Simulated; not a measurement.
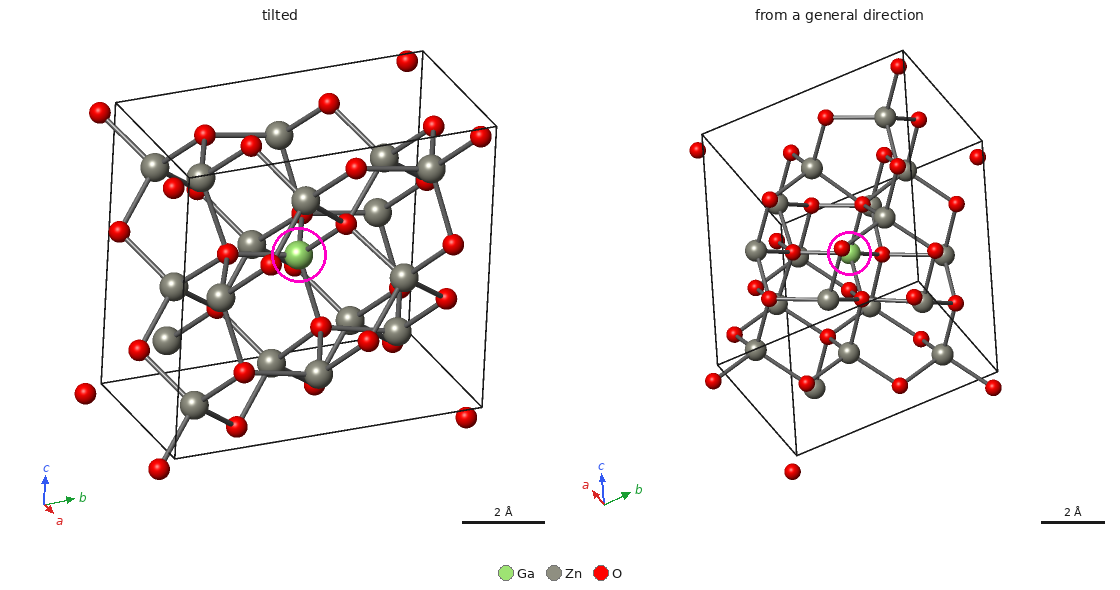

Shown here is a ball-and-stick view of the crystal, taken slightly off an axis and from a general direction. The lines enclose the supercell; boundary atoms appear with their images. The host is ZnO, in a cell of 36 sites, and the cell is neutral. A ring marks the defect's site.

Which defect is modelled here, and what are its neighbours?

Gallium on a zinc site (a substitutional impurity). It is bonded to four O in a tetrahedral arrangement at about 1.9 Å.

Run with DFT PBEsol, scalar-relativistic, plane waves, PAW and these settings: a cutoff energy of 420 eV, Brillouin-zone sampling on a 2×2×2 mesh, Gaussian smearing of 0.02 eV, collinear spins.

Is a magnetic moment found?

Yes, a net moment of 0.5 μB per cell in this solution, though bands are partly filled on the k-mesh, so it needn't be a moment of the defect.

The atoms were relaxed in the host's cell with DFT PBEsol, scalar-relativistic, plane waves, PAW.

Run time: the PBEsol relaxation behind this (36 atoms in its input) needed 68 s on 8 threads of Arm Neoverse V1, with a peak memory of 2 GiB. The machine was shared with other jobs. The program was a development build.
